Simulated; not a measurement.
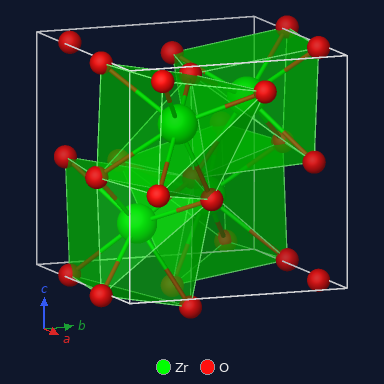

System: ZrO₂, space group Pca2_1 (No. 29). The picture shows the conventional cell.

Input of the run:
```
crystal:
  lattice:
    - [5.323936371, 0.0, 0.0]
    - [0.0, 5.098153814, 0.0]
    - [0.0, 0.0, 5.1279963693]
  atoms:
    - { symbol: Zr, position: [0.9694005331, 0.2342429451, 0.7500818332] }
    - { symbol: Zr, position: [0.0305994669, 0.7657570549, 0.2500818332] }
    - { symbol: Zr, position: [0.4694005331, 0.7657570549, 0.7500818332] }
    - { symbol: Zr, position: [0.5305994669, 0.2342429451, 0.2500818332] }
    - { symbol: O, position: [0.6355488111, 0.4349847689, 0.8954149691] }
    - { symbol: O, position: [0.3644511889, 0.5650152311, 0.3954149691] }
    - { symbol: O, position: [0.1355488111, 0.5650152311, 0.8954149691] }
    - { symbol: O, position: [0.8644511889, 0.4349847689, 0.3954149691] }
    - { symbol: O, position: [0.7740297369, 0.9654209537, 0.9985031877] }
    - { symbol: O, position: [0.2259702631, 0.0345790463, 0.4985031877] }
    - { symbol: O, position: [0.2740297369, 0.0345790463, 0.9985031877] }
    - { symbol: O, position: [0.7259702631, 0.9654209537, 0.4985031877] }
basis:
  ecutwfc: 420
kpoints:
  mp_grid: { grid: [4, 6, 6] }
hamiltonian:
  xc: pbe
scf:
  occupations: { method: fixed }
output:
  eigenvalues: true
phonons:
  method: dfpt
  dielectric: true
  rigid_motions: translations
```

Run as:
```bash
dft run input.yaml --threads 1 --pin off --max-ram 2560MiB --backend cpu --events-out ev --progress --plain --runs-dir out
```

Method: harmonic phonon frequencies at the zone centre with atoms at rest in the given cell, without the long-range term of polar modes, the three translations left out, imaginary frequencies are negative; plane waves with PAW datasets, Γ-centred k mesh. Level: PBE, no spin polarisation.

wave cutoff 420 eV; k mesh 4×6×6; occupations fixed; pressure 0 GPa; phonon method linear response.

Describe the result: the zone-centre optical phonon frequencies (the three acoustic modes are left out).

No frequency is imaginary, so the structure is stable to these displacements (zone-boundary modes weren't tested here). The highest mode lies at 697.2 cm⁻¹ (without the field of polar modes).

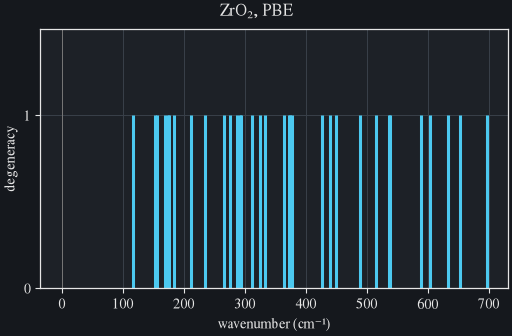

Keep in mind: response not fully shown to be converged on the k mesh.

Timing: the PBE phonon run behind this took 22 min on one thread of Intel Xeon Platinum 8488C (Sapphire Rapids), with a peak memory of 2.2 GiB. The host was shared, so the time is rough. The program was a development build.
